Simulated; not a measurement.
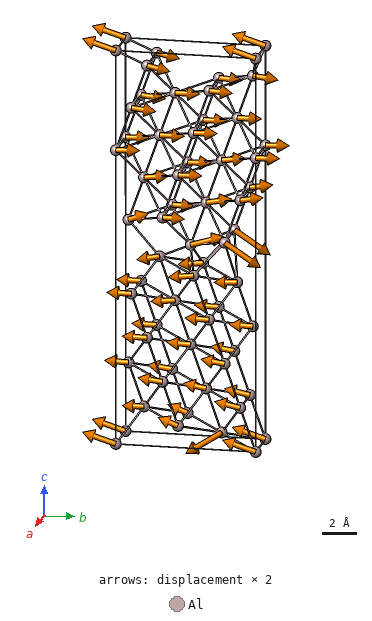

This is a relaxation of an interface cell of composition Al. The starting structure is drawn; orange arrows show the displacements (the part carried along by the change of the cell is left out), 2 times their true length.

Style: ball-and-stick. Shown: the cell of the calculation, slightly off an axis.

Case: symmetric tilt boundary Sigma 9 (2 2 1), mirror on a plane, shift [0.5, 0.5].

The calculation used DFT PBE, scalar-relativistic, plane waves, PAW.

Input file:
```yaml
crystal:
  lattice:
    - [2.857741536, 0.0, 0.0]
    - [0.0, 8.573224608, 0.0]
    - [0.0, 0.0, 24.5487410278]
  atoms:
    - { symbol: Al, position: [0.0, 0.0, 0.0] }
    - { symbol: Al, position: [1.0, 0.4444444444, 0.0548766341] }
    - { symbol: Al, position: [1.0, 0.8888888889, 0.1097532682] }
    - { symbol: Al, position: [0.0, 0.2222222222, 0.2743831706] }
    - { symbol: Al, position: [0.0, 0.6666666667, 0.3292598047] }
    - { symbol: Al, position: [0.5, 0.1666666667, 0.0823149512] }
    - { symbol: Al, position: [0.5, 0.6111111111, 0.1371915853] }
    - { symbol: Al, position: [0.5, 0.3888888889, 0.3566981217] }
    - { symbol: Al, position: [0.5, 0.8333333333, 0.4115747558] }
    - { symbol: Al, position: [0.5, 0.7222222222, 0.0274383171] }
    - { symbol: Al, position: [0.5, 0.0555555556, 0.1920682194] }
    - { symbol: Al, position: [0.5, 0.5, 0.2469448535] }
    - { symbol: Al, position: [0.5, 0.9444444444, 0.3018214876] }
    - { symbol: Al, position: [0.5, 0.2777777778, 0.46645139] }
    - { symbol: Al, position: [0.0, 0.3333333333, 0.1646299023] }
    - { symbol: Al, position: [0.0, 0.7777777778, 0.2195065365] }
    - { symbol: Al, position: [0.0, 0.1111111111, 0.3841364388] }
    - { symbol: Al, position: [0.0, 0.5555555556, 0.4390130729] }
    - { symbol: Al, position: [0.5, 0.9444444444, 0.9390130729] }
    - { symbol: Al, position: [0.5, 0.3888888889, 0.8841364388] }
    - { symbol: Al, position: [0.5, 0.7222222222, 0.7195065365] }
    - { symbol: Al, position: [0.5, 0.1666666667, 0.6646299023] }
    - { symbol: Al, position: [0.0, 0.6666666667, 0.9115747558] }
    - { symbol: Al, position: [0.0, 0.1111111111, 0.8566981217] }
    - { symbol: Al, position: [1.0, 0.8888888889, 0.6371915853] }
    - { symbol: Al, position: [1.0, 0.3333333333, 0.5823149512] }
    - { symbol: Al, position: [0.0, 0.2222222222, 0.96645139] }
    - { symbol: Al, position: [0.0, 0.5555555556, 0.8018214876] }
    - { symbol: Al, position: [0.0, 0.0, 0.7469448535] }
    - { symbol: Al, position: [0.0, 0.4444444444, 0.6920682194] }
    - { symbol: Al, position: [0.0, 0.7777777778, 0.5274383171] }
    - { symbol: Al, position: [0.5, 0.8333333333, 0.8292598047] }
    - { symbol: Al, position: [0.5, 0.2777777778, 0.7743831706] }
    - { symbol: Al, position: [0.5, 0.6111111111, 0.6097532682] }
    - { symbol: Al, position: [0.5, 0.0555555556, 0.5548766341] }
    - { symbol: Al, position: [0.5, 0.5, 0.5] }
basis:
  ecutwfc: 420
kpoints:
  mp_grid: { grid: [12, 4, 2] }
hamiltonian:
  xc: pbe
scf:
  occupations: { method: gaussian, width: 0.1 }
output:
  forces: true
  stress: true
  eigenvalues: true
  populations: true
  write_density: true
  write_potential: true
  elf: true
  volumetric_format: npy
relax:
  adjacent_minimum: "off"
  f_tol: 0.02
  max_steps: 60
  cell: { fix: [a, b, alpha, beta, gamma], stress_tol: 0.1 }
```

Launched with:
```bash
dft run input.yaml --threads 4 --pin off --max-ram 11264MiB --backend cpu --events-out ev --progress --plain --runs-dir out
```

What did the optimiser do to the structure, and how much energy did it gain?

The largest moves relative to the cell, 1.33 Å, are those of Al10 and Al31. Al31 goes roughly along [0 3 −1]. The drawn cell changes as follows: a unchanged at 2.858 Å, b unchanged at 8.573 Å, c 24.549 → 24.926 Å (+1.5 %); the volume changes by +1.5 %. Among the contacts that change: Al14–Al36 2.076 → 3.893 Å, Al10–Al27 4.760 → 2.988 Å, Al10–Al20 4.532 → 2.999 Å, Al10–Al19 2.888 → 4.128 Å. Near contacts open, among them: Al14–Al36 (2.08 → 3.89 Å), Al1–Al27 (2.08 → 3.89 Å). Among the angles between lasting bonds that change: Al1–Al10–Al2 180.0° → 137.3°, Al1–Al10–Al2 120.0° → 104.1°. Over 13 accepted moves (15 points after the start) the energy falls by 7.360 eV per cell of the calculation. The largest force component goes from 9.7 to 0.0081 eV/Å. The pressure goes from 5.30 to 0.00 GPa. The line search rejected the trial step at point 9 of the run, counted from 0. At 1 point the geometry stayed and the basis and grid were re-selected for the new cell (energy shift of 4.5 meV per cell of the calculation at most each time).

The PBE cell relaxation behind this (36 atoms in its input) needed 29 min (wall time) on 4 threads of Intel Xeon at 2.5 GHz (Skylake/Cascade Lake), with a peak memory of 2.6 GiB. The host was shared, so the time is rough. The program was a development build.
